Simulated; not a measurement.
## Mending a single-point calculation on Pr

System: Pr (Im-3m, 1 atom in the cell).
Method of run 1: DFT, PBE, plane waves, PAW, no spin polarisation.

The structure derives from a Materials Project entry. The run did not end well. Text and figures count atoms from 1; the logs count them from 0 in places.

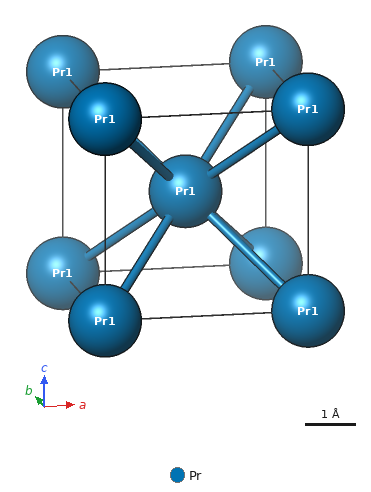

Fig. 1: The structure (ball-and-stick view of the cell 2 times as large as that of the calculation, set on its symmetry axes, seen slightly off an axis; atoms are numbered from 1 in the order of the input). An atom can appear more than once, as a periodic image. Near neighbours in the periodic cell (some may lie outside the picture): Pr has 8 Pr at 3.63 Å.

**Input, run 1**
```yaml
crystal:
  lattice:
    - [-2.0973721543, 2.0973721543, 2.0973721543]
    - [2.0973721543, -2.0973721543, 2.0973721543]
    - [2.0973721543, 2.0973721543, -2.0973721543]
  atoms:
    - { symbol: Pr, position: [0.0, 0.0, 0.0] }
hamiltonian:
  xc: pbe
  pseudopotentials: { kind: paw }
kpoints:
  mp_grid: { grid: [9, 9, 9] }
scf:
  occupations: { method: fermi_dirac, width: 0.05 }
  max_iter: 3
output:
  forces: true
  stress: true
  eigenvalues: true
```

Command:
```bash
dft run input.yaml --threads 2 --pin off --max-ram 5632MiB --backend cpu --events-out ev --progress --plain --runs-dir out
```

Hardware: 2 threads of Arm Neoverse V2, 24 GiB of memory available, shared host.

**Output, shortened to warnings, some set-up lines, iterations and results (run 1)**
```
Error: did not converge after 3 iterations: onsite_residual = 9.18e-4 (threshold 1.00e-7), under the density mixer `msr1`, which `scf.mixing.algorithm: auto` chose by the deck's other keys (type `scf.mixing.algorithm: msr1` to keep it); raise `scf.max_iter`, which need not help a stalled SCF, or adjust the mixing (`scf.mixing`) or, under a smearing, its width (`scf.occupations.width`, in either …
Basis set: ecut = 420 eV, 683 PW (Γ), exchange–correlation on 50×50×50 points (8 copies of the dense FFT grid, shifted against one another)
Symmetry: 48 space group operations
k-points: 35 of 729
Initial density: superposition of atomic densities (neutral atoms: chi_scale 0, normalization atom), corrected by the library's trained network
[...]
SCF iter   1: F=—  HF=-6933.620906 eV  |F-HF|=—  |Δ(HF+E_count)|=         —  Δρ=1.00e-2  dr2=2.06e-2  ethr=1.77e-3  ⟨swp⟩=4.0  Hψ=5794  notcnv=0
SCF iter   2: F=—  HF=-6933.630222 eV  |F-HF|=—  |Δ(HF+E_count)|=   9.32e-3  Δρ=6.69e-3  dr2=7.37e-3  ethr=1.58e-4  ⟨swp⟩=3.0  Hψ=2795  notcnv=0
SCF iter   3: F=—  HF=-6933.640117 eV  |F-HF|=—  |Δ(HF+E_count)|=   9.90e-3  Δρ=1.71e-3  dr2=1.96e-4  ethr=5.67e-5  ⟨swp⟩=3.1  Hψ=3116  notcnv=0
Error: did not converge after 3 iterations: onsite_residual = 9.18e-4 (threshold 1.00e-7), under the density mixer `msr1`, which `scf.mixing.algorithm: auto` chose by the deck's other keys (type `scf.mixing.algorithm: msr1` to keep it); raise `scf.max_iter`, which need not help a stalled SCF, or …
```

Diagnose this run and give a change of the input that cures it.

Answer. The input was spoiled on purpose: too few SCF iterations. The cap is below what the field needs. The run did not converge: “did not converge after 3 iterations: onsite_residual = 9.18e-4 (threshold 1.00e-7), under the density mixer `msr1`, which `scf.mixing.algorithm: auto` chose by the deck's other keys (type `scf.mixing.algorithm: msr1` to keep it) …” Its last values are not results.

A run of the same system that converges differs from this input as follows (lines with − go, lines with + come):
```diff
-  max_iter: 3
```

**Output, shortened to warnings, some set-up lines, iterations and results (run 2)**
```
Basis set: ecut = 420 eV, 683 PW (Γ), exchange–correlation on 50×50×50 points (8 copies of the dense FFT grid, shifted against one another)
Symmetry: 48 space group operations
k-points: 35 of 729
Initial density: superposition of atomic densities (neutral atoms: chi_scale 0, normalization atom), corrected by the library's trained network
[...]
SCF iter   1: F=—  HF=-6933.621034 eV  |F-HF|=—  |Δ(HF+E_count)|=         —  Δρ=1.00e-2  dr2=2.10e-2  ethr=1.77e-3  ⟨swp⟩=5.9  Hψ=2594  notcnv=0
SCF iter   2: F=—  HF=-6933.630196 eV  |F-HF|=—  |Δ(HF+E_count)|=   9.16e-3  Δρ=6.69e-3  dr2=7.32e-3  ethr=1.62e-4  ⟨swp⟩=1.1  Hψ=842  notcnv=0
SCF iter   3: F=—  HF=-6933.640115 eV  |F-HF|=—  |Δ(HF+E_count)|=   9.92e-3  Δρ=1.71e-3  dr2=1.99e-4  ethr=5.63e-5  ⟨swp⟩=1.1  Hψ=563  notcnv=0
SCF iter   4: F=—  HF=-6933.640693 eV  |F-HF|=—  |Δ(HF+E_count)|=   5.77e-4  Δρ=3.18e-4  dr2=2.49e-5  ethr=1.53e-6  ⟨swp⟩=2.0  Hψ=794  notcnv=0
SCF iter   5: F=—  HF=-6933.640698 eV  |F-HF|=—  |Δ(HF+E_count)|=   4.94e-6  Δρ=8.88e-5  dr2=1.02e-6  ethr=1.91e-7  ⟨swp⟩=1.0  Hψ=560  notcnv=0
SCF iter   6: F=—  HF=-6933.640699 eV  |F-HF|=—  |Δ(HF+E_count)|=   8.38e-7  Δρ=3.71e-5  dr2=3.64e-7  ethr=7.69e-10  ⟨swp⟩=6.8  Hψ=2449  notcnv=0
SCF iter   7: F=-6933.640699 eV  HF=-6933.640699 eV  |F-HF|=2.82e-9  |Δ(HF+E_count)|=   2.17e-8  Δρ=5.57e-6  dr2=6.63e-9  ethr=7.69e-10  ⟨swp⟩=3.0  Hψ=1681  notcnv=0
SCF 1 converged in 7 iterations: F = -6933.640699 eV  dr2 = 6.63e-9
SCF converged after 7 iterations
Free energy (F): -6933.640699 eV
Harris-Foulkes:  -6933.640699 eV  (|F-HF|=2.82e-9)
Internal energy: -6933.519356 eV  (E = F + TS)
E sigma→0 (E₀):  -6933.580028 eV
Entropy (-TS):   -0.121342 eV (-121.342 meV/atom)
Fermi energy:    11.053336 eV
--- Per-component energies (eV) ---
  E_band       = -38.197584
  E_kinetic    = 341.608721
  E_local      = -635.288131  (includes V_loc(G=0)·N_el)
  E_nonlocal   = 62.320081
  E_hartree    = 218.417849
  E_xc         = -222.245260
  E_vxc        = -243.555281  (∫ρ·V_xc dr)
  E_paw        = -5642.699683  (= ΣΔE_a)
  E_vpaw       = -0.120517  (= ΣTr[D̂ρ^β])
  E_aug_tail   = -0.000000  (compensation charges beyond the density's cutoff)
  E_ewald      = -1055.632934
  E_smearing   = -0.121342  (= −TS)
  E_closure    = 0.000000  (closes the sum)
  Σ components = -6933.640699   (vs F -6933.640699, Δ=0.00e0)
--- Forces (eV/Å), atoms counted from 1 ---
  atom   1  Pr     0.00000000     0.00000000     0.00000000
  max |Σ_I F_I| component: 1.31e-31 eV/Å
--- Stress (GPa, compression-positive) ---
       -6.322703      -0.000000      -0.000000
        0.000000      -6.322703      -0.000000
        0.000000       0.000000      -6.322703
  P = ⅓ Tr σ = -6.3227 GPa (-63.227 kbar)
```

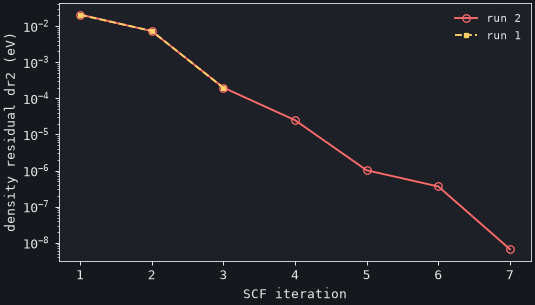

Fig. 2: Convergence of the two runs: density residual dr2 against the SCF iteration. Run 2 takes 7 iterations in all, and run 1 stops after 3.

**The two runs side by side**

```tsv
quantity	run 1	run 2
outcome	not converged	converged
free energy per atom (eV)	–	−6933.6407
gap on the mesh (eV)	–	0.00
pressure (GPa)	–	−6.32
volume per atom (Å³)	–	36.91
largest force (eV/Å)	–	0.000
SCF iterations	–	7
irreducible k-points	–	35
plane waves at Γ	–	683
wall time (shared host)	0.61 s	0.74 s
```

Notes on run 2: The f shell of Pr is treated without spin polarisation, U or localised f states, so volume, moduli and energies can differ much from those of the real material. The cell is under a tension of 6.3 GPa at this level, so it is not at its equilibrium volume.
